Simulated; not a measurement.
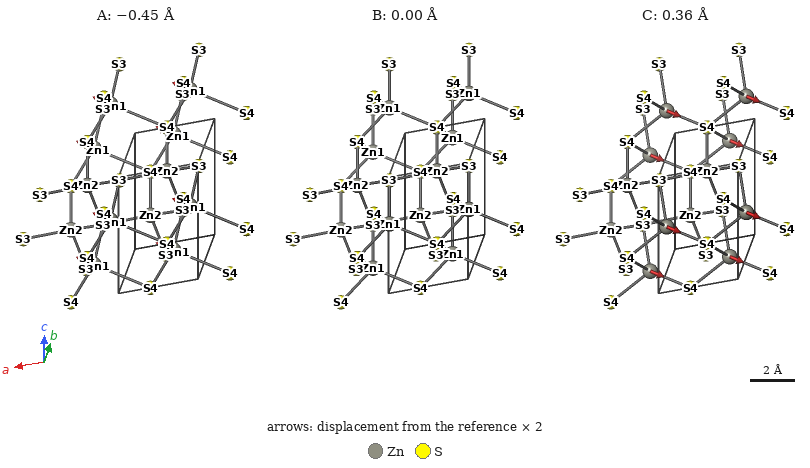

A crystal of ZnS (P6_3mc): Zn1 (one in each cell of 4 atoms) is moved towards the nearest copy of atom 4 (S) at 2.357 Å, all else fixed. The picture is a ball-and-stick view of the cell of the calculation, repeated 2 × 2 × 1 with one cell outlined, seen from a free direction. Red arrows: displacements from the reference.

The calculation used DFT PBE, scalar-relativistic, plane waves, PAW. (plane-wave cutoff 420 eV; k-point mesh 12 × 12 × 4; occupations gaussian; smearing width 0.05 eV; no spin polarisation). Energies (free energies at the smearing named) are counted from the relaxed crystal.

Question: Order these geometries by energy, lowest first.

Answer: Lowest first: B (the displacement 0.00 Å, 0 meV/cell), A (the displacement −0.45 Å, 295 meV/cell), C (the displacement 0.36 Å, 623 meV/cell). Over the whole scan: the lowest computed point lies at the displacement 0.00 Å (0 meV/cell). At the ends of the scan the energy is 295 meV/cell (−0.45 Å) and 1137 meV/cell (0.45 Å). A fit over the points gives a curvature at zero of about 5.7 eV/Å². The well is lopsided: at ±0.45 Å the energy is 3.9 times higher on the positive side. At the highest point the shortest interatomic distance is 1.91 Å, against 2.36 Å in the reference. The distortion takes the space group from P6_3mc to Cm.

Cost: 10 of the runs behind this (PBE single point; inputs of 4 atoms) took 11 to 42 s of wall time each (median 24 s), on one thread of Arm Neoverse V2. Launch command: `dft run input.yaml --threads 1 --pin off --max-ram 2560MiB --backend cpu --events-out ev --progress --plain --runs-dir out`. The hosts were shared, and the program was a development build.
